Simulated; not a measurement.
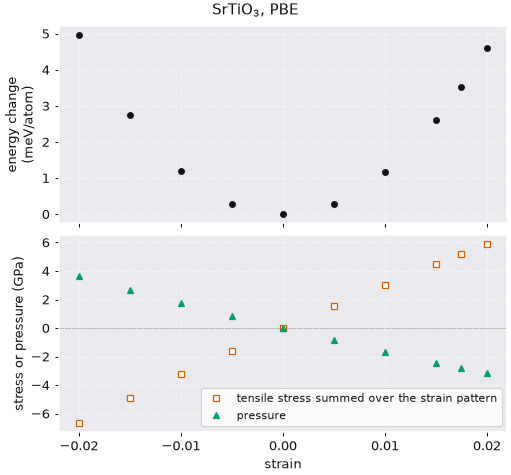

**Figure.** Energy change, tensile stress summed over the strain pattern and pressure against strain for SrTiO₃, space group I4/mcm (No. 140).

The energy change is 4.96 meV/atom at strain −0.0200 and 4.59 meV/atom at 0.0200; the lowest computed point is at strain 0.0000 (0.00 meV/atom). The tensile stress summed over the strain pattern rises from −6.7 GPa at strain −0.0200 to 5.9 GPa at 0.0200, and changes sign near 0.0000. The pressure falls from 3.620 GPa at strain −0.0200 to −3.184 GPa at 0.0200, and changes sign near 0.0000. The slope of stress against strain at the start, which at zero pressure is the clamped-ion constant C22, is 313 GPa.

Calculation: homogeneous strain of a crystal along one Voigt pattern with engineering shear, fractional coordinates fixed, by plane-wave density functional theory with PAW datasets, free energies less that of the undisturbed cell, pressure positive in compression; scalar-relativistic. Level: PBE, no spin polarisation.

```tsv
setting	value
wave cutoff	420 eV
k mesh	8×8×8
occupations	Gaussian
smearing width	0.05 eV
k shift	(0, 0, 0) (mesh steps)
start	relaxed
strain pattern	(0, 1, 0, 0, 0, 0) (xx yy zz yz xz xy with engineering shear)
```

The given structure:
```
CELL_PARAMETERS angstrom
-2.77771 2.77771 3.94644
2.77771 -2.77771 3.94644
2.77771 2.77771 -3.94644
ATOMIC_POSITIONS crystal
Sr 0.75000 0.25000 0.50000
Sr 0.25000 0.75000 0.50000
Ti 0.00000 0.00000 0.00000
Ti 0.50000 0.50000 0.00000
O 0.25000 0.25000 0.00000
O 0.75000 0.75000 0.00000
O 0.72819 0.22819 0.95639
O 0.22819 0.27181 0.50000
O 0.27181 0.77181 0.04361
O 0.77181 0.72819 0.50000
```

Cost: 10 of the runs behind this (PBE single point; inputs of 10 atoms) took 23 to 51 s of wall time each (median 38 s), on 2 threads of Intel Xeon at 2.5 GHz (Skylake/Cascade Lake). Launch command: `dft run input.yaml --threads 2 --pin off --max-ram 5120MiB --backend cpu --events-out ev --progress --plain --runs-dir out`. The hosts were shared, so the times are rough. The program was a development build.
